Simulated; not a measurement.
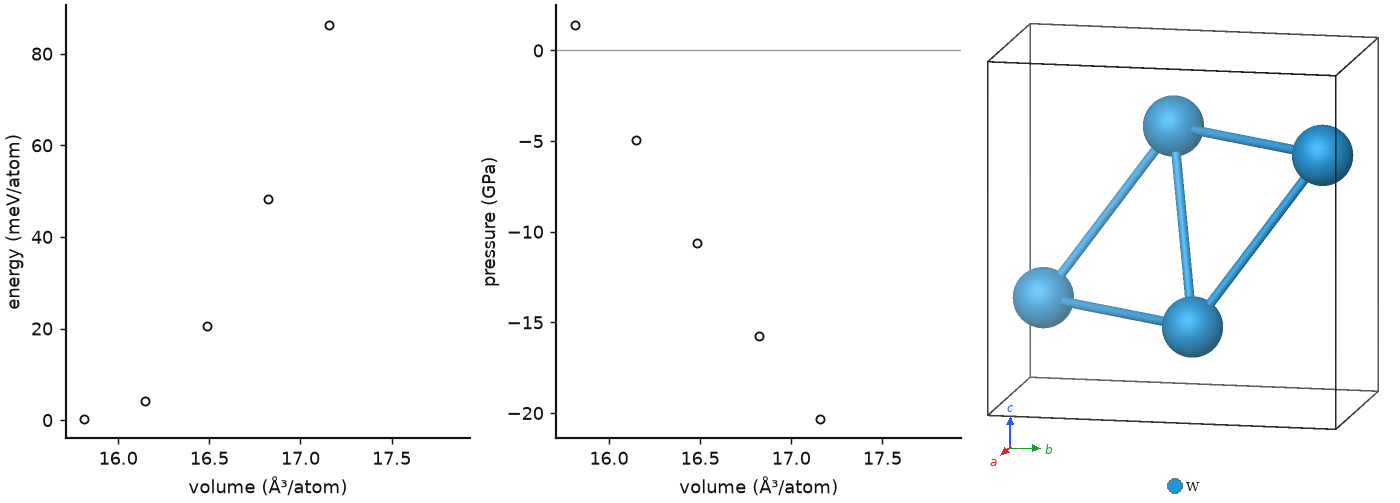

The plot gives the computed energy and pressure against volume for W, space group Pbcm (No. 57). The conventional cell is drawn beside the plot.

Cell as given: a = 2.810 Å, b = 4.864 Å, c = 4.924 Å, α = 90.00°, β = 90.00°, γ = 90.00°; 4 atoms.

Method: plane-wave DFT, no spin polarisation; energies at scaled volumes of the given cell, shape and fractions fixed, counted from the fit's minimum, third-order Birch-Murnaghan fit. Level: LDA.

k mesh 9×6×6; occupations Fermi–Dirac; smearing width 0.05 eV; potentials built-in PAW; wave cutoff 420 eV; density cutoff 1680 eV.

The points at volume 17.49 Å³/atom and 17.83 Å³/atom are left out of the plot. What values does the calculation give there?

```tsv
volume (Å³/atom)	energy (meV/atom)	pressure (GPa)
17.49	133	-24.42
17.83	188	-28.09
```

Note: the atomic fractions, and in a volume scan the shape, are frozen while scaling, which makes layered, chain and framework solids too stiff.

The LDA equation of state behind this (4 atoms in its input) took 31 s on 2 threads of Arm Neoverse V1. The host was shared, so the time is rough. The program was a development build.
